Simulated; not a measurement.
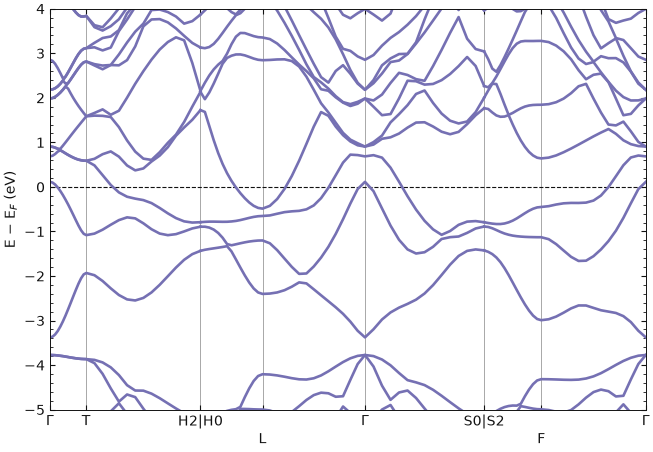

Band structure. Energies are counted from the Fermi level.

> Which of these calculations gave it?
A. Te2Mo, space group P6_3/mmc, 6 atoms in the cell; PBEsol
B. Hf3N2, space group R-3m (No. 166), 5 atoms in the cell; r2SCAN
C. NiO2, space group C2/m, 3 atoms in the cell; PBE+D3(BJ), no spin polarisation

B. A metal: 3 bands cross the Fermi level along this path. Bands cross the Fermi level on Γ–T, T–H2, H0–L, L–Γ, Γ–S0 and F–Γ, and not on S2–F. At F the nearest levels lie 0.45 eV below and 0.64 eV above the Fermi level. A rhombohedral lattice: the path Γ–T–H2|H0–L–Γ–S0|S2–F–Γ runs through the special points of its Brillouin zone.

Level of theory: DFT r2SCAN, scalar-relativistic, plane waves, PAW, no spin polarisation, 12×12×12 k mesh, 500 eV cutoff.

Spin-orbit coupling is left out, which matters for Hf.

Time and hardware: 3 timed runs behind this (inputs of 3 to 6 atoms) took 42 s to 5.6 min of wall time each, on 1 to 2 threads of Arm Neoverse V1 or Arm Neoverse V2. The hosts were shared, and the program was a development build.
